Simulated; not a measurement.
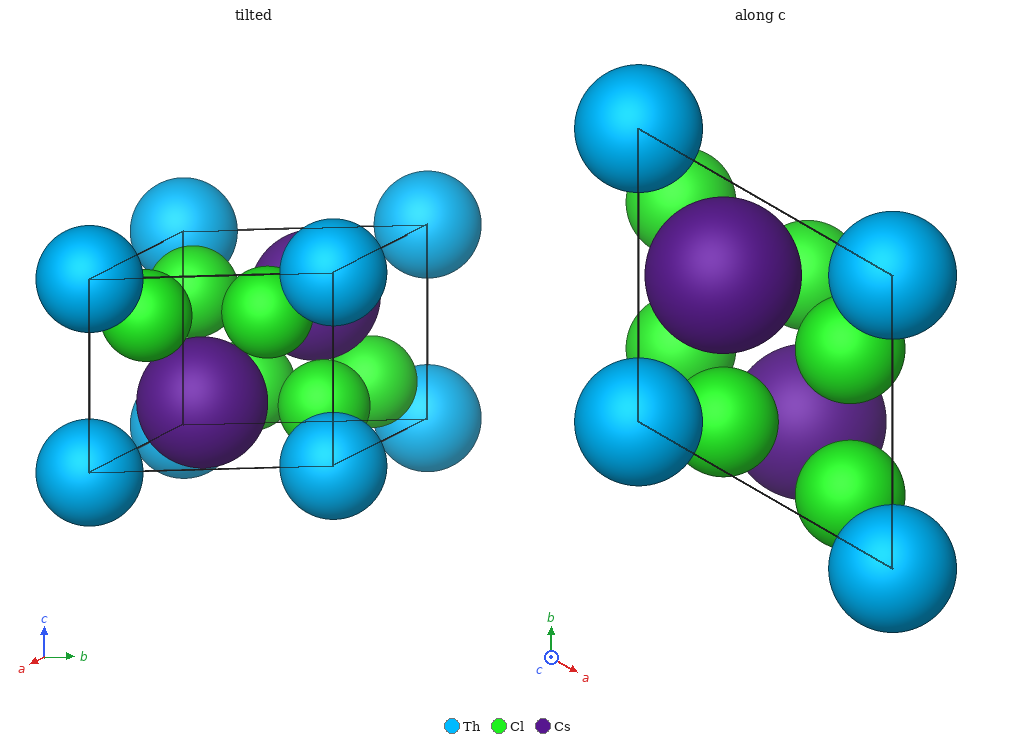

The image is a space-filling drawing of a crystal, viewed slightly off an axis and along the c axis. The conventional unit cell is outlined; an atom on or near a face, edge or corner is repeated at each equivalent position. Cell: a = 7.79 Å, b = 7.79 Å, c = 6.27 Å, α = 90.00°, β = 90.00°, γ = 120.00°.

Starting structure: a structure as deposited in the Crystallography Open Database, scaled to 101.8 % of the listed volume. This is the structure after a relaxation with DFT, PAW plane waves, PBE.

**Explain the picture.**

The structure is one of Cs$_{2}$ThCl$_{6}$. Space group P-3m1 (No. 164), lattice primitive hexagonal. The cell comprises 1 formula unit: 2 Cs, 1 Th, 6 Cl. Around each Th lie six Cl in an octahedral arrangement at about 2.7 Å. Cl is coordinated by four Cs and one Th in a distorted square pyramidal arrangement (about 3.8 to 3.9 Å to Cs, 2.7 Å to Th). Each Cs atom is coordinated by twelve Cl in an anticuboctahedral arrangement at about 3.8 to 3.9 Å.

Level of theory and settings: DFT, PAW plane waves, PBE, a 420 eV plane-wave basis, 4×4×4 k-mesh, Fermi-Dirac smearing of 0.1 eV, no spin polarisation.

**Metal or not?**

An insulator at this level, with a gap of 4.72 eV on the k-mesh.

**Give the Bader charge of each element.**

Cs +0.89 e; Th +2.51 e; Cl -0.72 e.

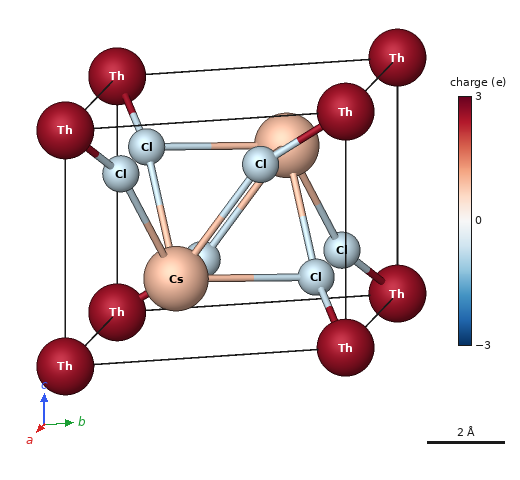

The atoms coloured by those charges. The run's cell of 9 atoms is drawn.

**Is the geometry at rest?**

Yes. All forces vanish to within 0.01 eV/Å. The pressure is 0.0 GPa, close to zero.

Cost: the run behind this (9 atoms in its input) took 1.7 min on 2 threads of Arm Neoverse V1. The command was `dft run input.yaml --threads 2 --pin off --max-ram 3584MiB --backend cpu --events-out ev --progress --plain --runs-dir out`. The host was shared with other jobs. The program was a development build.
